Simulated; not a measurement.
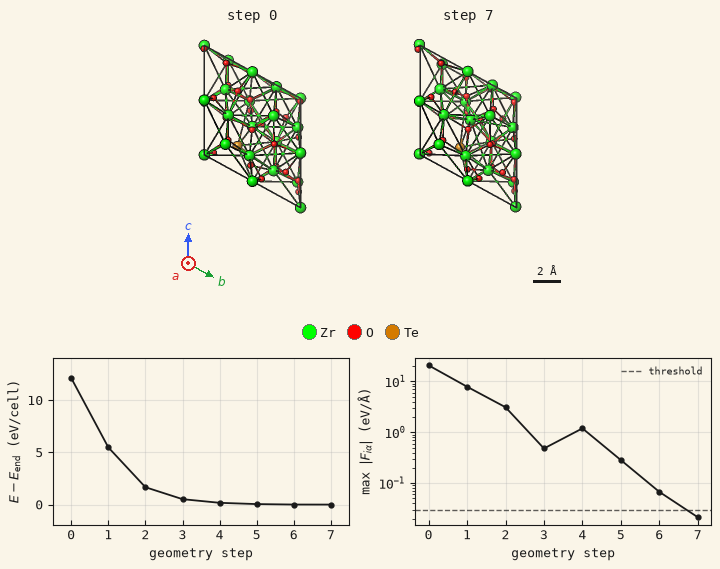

First and last geometry of a relaxation of a defect cell of composition Zr₁₆TeO₃₁, with the history of the run. A ball-and-stick model of the cell of the calculation (origin shifted), seen along the a axis.

Computed with DFT, PBE, plane-wave PAW, default files, scalar-relativistic. (plane-wave cutoff 420 eV; k-point mesh 3 × 3 × 3; occupations fermi dirac; smearing width 0.01 eV; no spin polarisation; atoms relaxed in a fixed cell; force threshold 0.03 eV/Å; at most 40 steps)

### What do the curves and the structures tell?

It converged. The energy falls by 12.131 eV per cell of the calculation in 7 geometry steps. The largest force component goes from 21 to 0.021 eV/Å. A Zr atom moves most: 0.61 Å along [3 1 3]. By element the largest moves are Zr 0.61 Å, Te 0.51 Å, O 0.36 Å. The lattice vectors keep their values. Near-neighbour distances that change, for instance: Te–Zr 2.155 → 2.696 Å, Te–Zr 3.476 → 2.936 Å, Te–Zr 2.041 → 2.559 Å, O–Te 2.825 → 3.337 Å. Among the angles between lasting bonds that change: Zr–O–Zr 125.7° → 139.9°, Zr–O–Zr 102.9° → 114.9°, Zr–O–Zr 106.0° → 94.1°. Cost: 4.8 min on 4 threads of Intel(R) Xeon(R) Platinum 8488C (Sapphire Rapids), on a shared host, peak memory 4.1 GiB.
